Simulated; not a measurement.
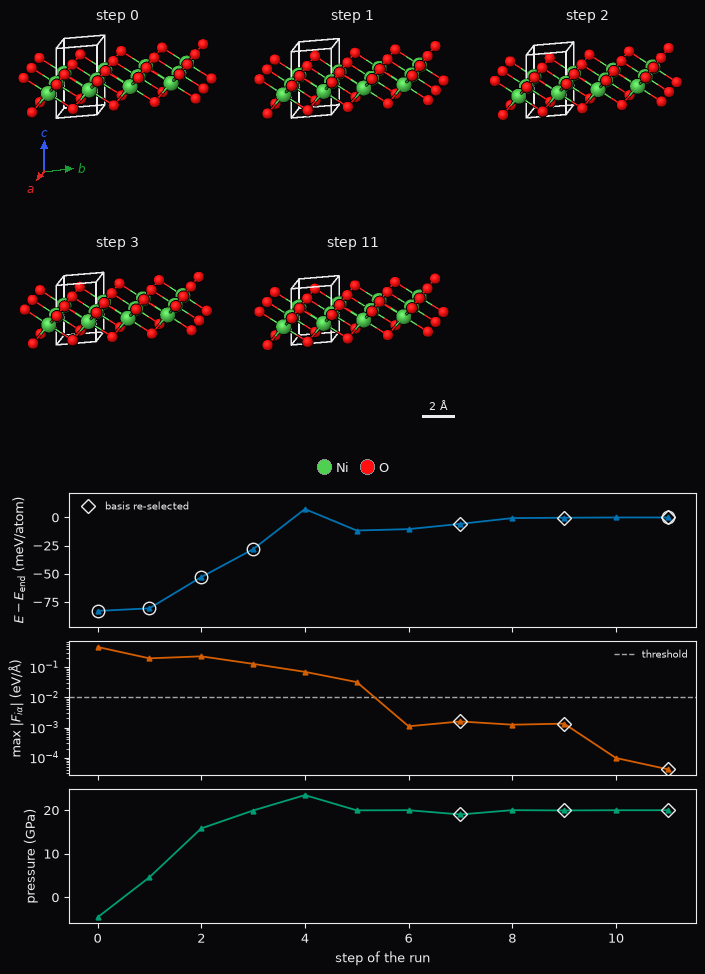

Frames of a relaxation of crystalline NiO2 (set up in P-3m1), marked on the history of the run. Style: ball-and-stick. Shown: the cell of the calculation, repeated 2 × 3 × 1 with one cell outlined, slightly off an axis.

The run lets cell and atoms move.

Level of theory: Kohn-Sham DFT of a periodic cell, PBEsol, built-in PAW.

Input
```yaml
crystal:
  lattice:
    - [2.798781865, 0.0, 0.0]
    - [-1.3993909325, 2.4238161948, 0.0]
    - [0.0, 0.0, 4.618273]
  atoms:
    - { symbol: Ni, position: [0.0, 0.0, 0.5], spin: 1.0 }
    - { symbol: O, position: [0.3333333333, 0.6666666667, 0.293961] }
    - { symbol: O, position: [0.6666666667, 0.3333333333, 0.706039] }
hamiltonian:
  xc: pbesol
  pseudopotentials: { kind: paw }
magnetization:
  spin_polarized: true
kpoints:
  mp_grid: { grid: [11, 11, 6] }
scf:
  occupations: { method: fermi_dirac, width: 0.05 }
output:
  forces: true
  stress: true
  eigenvalues: true
  write_density: true
  write_potential: true
  elf: true
  volumetric_format: npy
relax:
  f_tol: 0.01
  max_steps: 40
  cell: { stress_tol: 0.05, p_target: 20.0 }
```

Run as
```bash
dft run input.yaml --threads 2 --pin off --max-ram 5632MiB --backend cpu --events-out ev --progress --plain --runs-dir out
```

What happens along the run?

The energy rises by 82.8 meV per atom in 8 accepted moves (11 points after the start). With the target pressure of 20 GPa, the enthalpy E + pV changes by −213 meV per atom. Largest force component: 0.47 eV/Å at the start, under 0.0001 eV/Å at the end. Pressure: −4.59 GPa at the start and 20.00 GPa at the end. At 3 points the geometry stayed and the basis and grid were re-selected for the new cell (energy shift of 4.7 meV per atom at most each time). The largest moves relative to the cell, 0.16 Å, are those of O atoms. Ni stays in place. The volume changes by −22.7 %, with a = b 2.799 → 2.740 Å (−2.1 %), c 4.618 → 3.725 Å (−19.3 %). Among the contacts that change: Ni–O 1.875 → 1.833 Å. The space group stays P-3m1 (No. 164). The program noted that the starting moments weren't kept. Cost: 37 s on 2 threads of AMD EPYC 7R43 64-Core Processor (Zen 3) (shared host), peak memory 0.45 GiB. Energy changes below include the shifts from bases selected anew. From step 0 to 1: O atoms move most (0.05 Å), volume −8.4 %, energy +2.3 meV per atom. From step 1 to 2: O atoms move most (0.04 Å), volume −7.6 %, energy +27.7 meV per atom. From step 2 to 3: O atoms move most (0.05 Å), volume −5.3 %, energy +24.7 meV per atom. From step 3 to 11: O atoms move most (0.03 Å), volume −3.4 %, energy +28.2 meV per atom.

Limits of the set-up: without a dispersion correction the spacing of layers or molecules that only dispersion holds together is unreliable.
